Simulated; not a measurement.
## Run report: InSe, single-point calculation

System: InSe (P6₃/mmc, 8 atoms in the cell).
Method: DFT, PBE, dispersion d3bj, plane waves, PAW, no spin polarisation.

The structure derives from an entry of the Crystallography Open Database. Some settings of this run were made unusual or wrong on purpose. Figures and captions count atoms from 1; the log counts them from 0 in places.

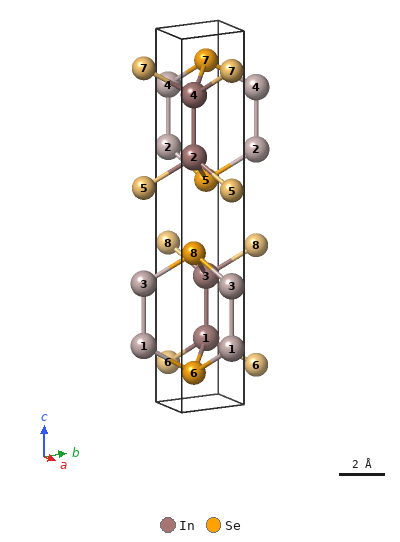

*The structure (ball-and-stick view of the cell of the calculation, seen slightly off an axis; neighbours outside the cell are drawn fainter; atoms are numbered from 1 in the order of the input). An atom can appear more than once, as a periodic image.*

Near neighbours in the periodic cell (some may lie outside the picture): In has 1 In at 2.79 Å and 3 Se at 2.66 Å; Se has 3 In at 2.66 Å.

### What the run reported

```json
{"quantity": "outcome", "value": "converged"}
{"quantity": "space group (tolerance 0.01 Å)", "value": "P6₃/mmc (194)"}
{"quantity": "electrons treated", "value": "116"}
{"quantity": "free energy", "value": "−44274.1534 eV"}
{"quantity": "Fermi energy", "value": "7.346 eV"}
{"quantity": "gap on the k-point mesh", "value": "0.37 eV"}
{"quantity": "pressure", "value": "0.00 GPa"}
{"quantity": "largest force (length of the vector)", "value": "0.002 eV/Å"}
{"quantity": "hardware", "value": "2 threads of Intel Xeon @ 2.50GHz (Skylake/Cascade Lake), 189 GiB of memory available, shared host"}
{"quantity": "wall time", "value": "93 s (CPU time 3 min)"}
{"quantity": "peak memory", "value": "1.5 GiB"}
```

### Notes

This input holds a deliberate fault: a mesh that breaks the symmetry (`kpoints.mp_grid.grid`). It hardly changed the energy here: the run converged to that of the sound run within 1 meV per atom. Warnings of the run: the k-point mesh lowers the symmetry that the run can use.

### Input file
```yaml
crystal:
  lattice:
    - [4.0317714919, 0.0, 0.0]
    - [-2.0158857459, 3.4916165342, 0.0]
    - [0.0, 0.0, 16.7623715586]
  atoms:
    - { symbol: In, position: [0.3333333333, 0.6666666667, 0.1666581951] }
    - { symbol: In, position: [0.6666666667, 0.3333333333, 0.6666581951] }
    - { symbol: In, position: [0.3333333333, 0.6666666667, 0.3333418049] }
    - { symbol: In, position: [0.6666666667, 0.3333333333, 0.8333418049] }
    - { symbol: Se, position: [0.3333333333, 0.6666666667, 0.5898711339] }
    - { symbol: Se, position: [0.6666666667, 0.3333333333, 0.0898711339] }
    - { symbol: Se, position: [0.3333333333, 0.6666666667, 0.9101288661] }
    - { symbol: Se, position: [0.6666666667, 0.3333333333, 0.4101288661] }
basis:
  ecutwfc: 420
kpoints:
  mp_grid: { grid: [12, 11, 3] }
hamiltonian:
  xc: pbe
  dispersion: d3bj
scf:
  occupations: { method: gaussian, width: 0.02 }
  max_iter: 80
output:
  forces: true
  eigenvalues: true
  stress: true
```

Command:
```bash
dft run input.yaml --threads 2 --pin off --max-ram 5120MiB --backend cpu --events-out ev --progress --plain --runs-dir out
```

### What the program printed
```
Warning: crystal.symmetry: narrowed to the stabiliser of the k-point mesh — unitary ops 24 → 4; excluded 20 operations that carry a point of the 12×11×3 mesh (shift [0, 0, 0]) off the mesh (the run samples exactly the mesh kpoints.mp_grid names, as under crystal.symmetry.detect: false, and its converged state has the mesh's symmetry, not the crystal's; ε∞, the Born charges and the force constants of a linear response (`dielectric:` by the response, `phonons.method: dfpt`) are averaged over those of the crystal's operations that the state keeps within a tolerance, where `mesh_tensors`, `unaveraged_element` or `gamma_mean_max_change_ev_ang2` stands beside them; a row that `dielectric.field_direction` solves alone is averaged likewise, with nothing beside; a Γ-centred mesh of equal divisions is mapped onto itself by every operation and keeps the whole group, as does a half-shifted one under kpoints.further_shifts: images)
Engine: dft, x86_64-unknown-linux-gnu
Pseudopotentials: kind: paw
Pseudopotential: In, paw, valence charge 13, recommended cutoff 420 eV (normal), In.paw
Pseudopotential: Se, paw, valence charge 16, recommended cutoff 420 eV (normal), Se.paw
Functional definition: PBE
  parameter kappa = 0.804
  parameter beta = 0.06672455060314922
  exchange = pbe_x(kappa = kappa, mu = beta*pi^2/3)
  correlation = pbe_c(beta = beta)
Crystal: 8 atoms, lattice volume = 235.971 Å³
Basis set: ecut = 420 eV, 4629 PW (Γ), exchange–correlation on 54×54×240 points (8 copies of the dense FFT grid, shifted against one another)
Bands: 70, of which v1, the nominal top of the filled ones, is band 58 counted from 1 (57 counted from 0)
Symmetry: 4 space group operations
k-points: 134 of 396
Non-local potential: In, projectors of the file, l = 0: 2, l = 1: 2, l = 2: 2, l = 3: 2
Non-local potential: Se, projectors of the file, l = 0: 2, l = 1: 2, l = 2: 3, l = 3: 1
PAW form: soft (Blöchl's): semilocal exchange-correlation on the pseudo side does not see the compensation charge
PAW one-centre angular grid: In, 590 points (default); XC on 64 Gauss nodes
PAW one-centre angular grid: Se, 590 points (default); XC on 64 Gauss nodes
Initial density: superposition of atomic densities (neutral atoms: chi_scale 0, normalization atom), corrected by the library's trained network
Initial wavefunctions: pseudopotential atomic-orbital guess
Functional: x = pbe(κ = 0.804, μ = 0.2195149727645171), c = pbe(β = 0.06672455060314922)
SCF iter   1: F=—  HF=-44274.157580 eV  |F-HF|=—  |Δ(HF+E_count)|=         —  Δρ=1.54e-3  dr2=1.45e-2  ethr=1.77e-3  ⟨swp⟩=6.2  Hψ=36289  notcnv=0  defer=6
preconditioner: auto → Resta (q_TF=auto, 2.424 Å⁻¹)  ε∞=3.3  [insulator: Δε(μ)=0.365 eV  Ē_g=13.914 eV  σ=0.020 eV  W_gap=1.00  n_scr=66 (ndim 8)  ℏωp=21.1 eV  f_vac=0.085  D(μ)=0.00/eV (n_scr^D=0)  ε∞_Penn≈3.3]
SCF iter   2: F=—  HF=-44274.152918 eV  |F-HF|=—  |Δ(HF+E_count)|=   4.66e-3  Δρ=6.36e-4  dr2=8.84e-4  ethr=1.25e-5  ⟨swp⟩=2.1  Hψ=16503  notcnv=0  defer=1034
SCF iter   3: F=—  HF=-44274.153101 eV  |F-HF|=—  |Δ(HF+E_count)|=   1.83e-4  Δρ=3.35e-4  dr2=2.50e-4  ethr=7.62e-7  ⟨swp⟩=3.0  Hψ=16118  notcnv=0  defer=632
automatic band count: iteration 3 solves 67 bands in place of 70: the levels show a gap, and the empty bands left out lie too high to hold charge; the band table lists the bands solved (type scf.n_extra_bands for more)
SCF iter   4: F=—  HF=-44274.153287 eV  |F-HF|=—  |Δ(HF+E_count)|=   1.86e-4  Δρ=6.43e-5  dr2=1.06e-5  ethr=2.16e-7  ⟨swp⟩=2.0  Hψ=10758  notcnv=0  defer=632
SCF iter   5: F=—  HF=-44274.153363 eV  |F-HF|=—  |Δ(HF+E_count)|=   7.58e-5  Δρ=1.91e-5  dr2=1.54e-6  ethr=9.14e-9  ⟨swp⟩=2.0  Hψ=16118  notcnv=0  defer=632
SCF iter   6: F=—  HF=-44274.153364 eV  |F-HF|=—  |Δ(HF+E_count)|=   1.47e-6  Δρ=7.45e-6  dr2=1.63e-7  ethr=1.33e-9  ⟨swp⟩=2.0  Hψ=16118  notcnv=0  defer=632
SCF iter   7: F=-44274.153364 eV  HF=-44274.153364 eV  |F-HF|=9.51e-9  |Δ(HF+E_count)|=   2.56e-7  Δρ=1.57e-6  dr2=5.64e-9  ethr=8.62e-11  ⟨swp⟩=8.4  Hψ=32103  notcnv=0
SCF 1 converged in 7 iterations: F = -44274.153364 eV  dr2 = 5.64e-9
  greatest PAW one-centre occupation: 1.000 electrons in one spin orbital (limit 2), on the Se atom at site 7 (counted from 0), in its partial waves of l = 2
SCF converged after 7 iterations
Free energy (F): -44274.153364 eV
Harris-Foulkes:  -44274.153364 eV  (|F-HF|=9.51e-9)
Internal energy: -44274.153364 eV  (E = F + TS)
E sigma→0 (E₀):  -44274.153364 eV
Fermi energy:    7.346079 eV
--- Per-component energies (eV) ---
  E_band       = -1835.093055
  E_kinetic    = 1444.742369
  E_local      = -15827.360776  (includes V_loc(G=0)·N_el)
  E_nonlocal   = -914.119275
  E_hartree    = 7294.402352
  E_xc         = -1277.250629
  E_vxc        = -788.728518  (∫ρ·V_xc dr)
  E_paw        = -24265.384508  (= ΣΔE_a)
  E_vpaw       = -338.429639  (= ΣTr[D̂ρ^β])
  E_aug_tail   = -0.002316  (compensation charges beyond the density's cutoff)
  E_ewald      = -10726.805405
  E_disp       = -2.375178  (pairwise vdW)
  E_smearing   = -0.000000  (= −TS)
  E_closure    = 0.000000  (closes the sum)
  Σ components = -44274.153364   (vs F -44274.153364, Δ=0.00e0)
--- Forces (eV/Å), atoms counted from 1 ---
  atom   1  In    -0.00000384     0.00000032     0.00027254
  atom   2  In     0.00000384    -0.00000032     0.00027254
  atom   3  In    -0.00000384     0.00000032    -0.00027254
  atom   4  In     0.00000384    -0.00000032    -0.00027254
  atom   5  Se    -0.00000635    -0.00000097     0.00156048
  atom   6  Se     0.00000635     0.00000097     0.00156048
  atom   7  Se    -0.00000635    -0.00000097    -0.00156048
  atom   8  Se     0.00000635     0.00000097    -0.00156048
  max |Σ_I F_I| component: 0.00e0 eV/Å
--- Stress (GPa, compression-positive) ---
        0.005454      -0.000119       0.000000
       -0.000119       0.005571       0.000000
        0.000000       0.000000      -0.008556
  P = ⅓ Tr σ = 0.0008 GPa (0.008 kbar)
--- Band table (eV; the first three rows and the last of 134) ---
  k-point 0: bands = ["-40.2651", "-40.2651", "-40.2651", "-40.2651", "-40.2651", "-40.2651", "-40.2651", "-40.2651", "-40.2388", "-40.2388", "-40.2388", "-40.2388", "-40.2385", "-40.2385", "-40.2385", "-40.2385", "-40.2288", "-40.2288", "-40.2288", "-40.2288", "-7.6197", "-7.6189", "-7.4333", "-7.4333", "-7.4329", "-7.4329", "-7.3493", "-7.3493", "-7.3492", "-7.3492", "-7.3421", "-7.3421", "-7.3420", "-7.3420", "-7.1663", "-7.1663", "-7.1661", "-7.1661", "-7.1421", "-7.1371", "-6.2953", "-6.1674", "-6.0062", "-5.8659", "0.8691", "1.2126", "2.8907", "3.7620", "5.6355", "5.7852", "5.7852", "5.8562", "5.8562", "5.9975", "5.9975", "6.0732", "6.0732", "7.1615", "7.5306", "8.9064", "9.2908", "9.3002", "11.3623", "11.3623", "11.5109", "11.5109", "12.2523"]
  k-point 1: bands = ["-40.2651", "-40.2651", "-40.2651", "-40.2651", "-40.2651", "-40.2651", "-40.2651", "-40.2651", "-40.2388", "-40.2388", "-40.2388", "-40.2388", "-40.2385", "-40.2385", "-40.2385", "-40.2385", "-40.2288", "-40.2288", "-40.2288", "-40.2288", "-7.6195", "-7.6191", "-7.4332", "-7.4332", "-7.4330", "-7.4330", "-7.3493", "-7.3493", "-7.3492", "-7.3492", "-7.3421", "-7.3421", "-7.3420", "-7.3420", "-7.1662", "-7.1662", "-7.1661", "-7.1661", "-7.1409", "-7.1384", "-6.2722", "-6.2130", "-5.9575", "-5.8921", "0.9409", "1.1092", "3.0944", "3.5157", "5.7990", "5.7990", "5.8329", "5.8329", "5.9443", "6.0219", "6.0219", "6.0582", "6.0582", "6.5869", "8.0805", "8.6511", "9.3057", "9.3071", "11.3946", "11.3946", "11.4680", "11.4680", "12.4490"]
  k-point 2: bands = ["-40.2651", "-40.2651", "-40.2651", "-40.2651", "-40.2651", "-40.2651", "-40.2651", "-40.2651", "-40.2388", "-40.2388", "-40.2388", "-40.2388", "-40.2385", "-40.2385", "-40.2385", "-40.2385", "-40.2288", "-40.2288", "-40.2288", "-40.2288", "-7.6192", "-7.6185", "-7.4636", "-7.4594", "-7.4321", "-7.4317", "-7.3842", "-7.3796", "-7.3443", "-7.3442", "-7.3436", "-7.3435", "-7.3380", "-7.3379", "-7.1912", "-7.1880", "-7.1670", "-7.1668", "-7.1072", "-7.1071", "-6.2069", "-6.0842", "-5.9269", "-5.7913", "0.9281", "1.2361", "2.9333", "3.6115", "5.2075", "5.3977", "5.4153", "5.6744", "5.6783", "5.7559", "5.9058", "5.9947", "6.0259", "7.1098", "8.1180", "9.1070", "9.6788", "9.7255", "10.9146", "11.1263", "11.4575", "11.5784", "12.0936"]
  k-point 133: bands = ["-40.2651", "-40.2651", "-40.2651", "-40.2651", "-40.2649", "-40.2649", "-40.2648", "-40.2648", "-40.2388", "-40.2388", "-40.2388", "-40.2388", "-40.2386", "-40.2386", "-40.2385", "-40.2385", "-40.2287", "-40.2287", "-40.2287", "-40.2287", "-7.7315", "-7.7292", "-7.6285", "-7.6249", "-7.5618", "-7.5606", "-7.4328", "-7.4325", "-7.3674", "-7.3674", "-7.2797", "-7.2796", "-7.2775", "-7.2775", "-7.2303", "-7.2302", "-7.1742", "-7.1740", "-7.0037", "-7.0035", "-5.0861", "-5.0548", "-4.9521", "-4.9192", "0.8151", "0.8885", "1.5661", "1.6653", "3.6457", "3.9146", "4.5956", "4.6860", "4.8381", "4.9834", "5.0677", "5.0962", "5.2956", "5.6556", "8.5093", "8.6507", "8.8927", "9.0081", "10.6567", "10.8593", "10.8954", "11.1845", "11.4754"]
```
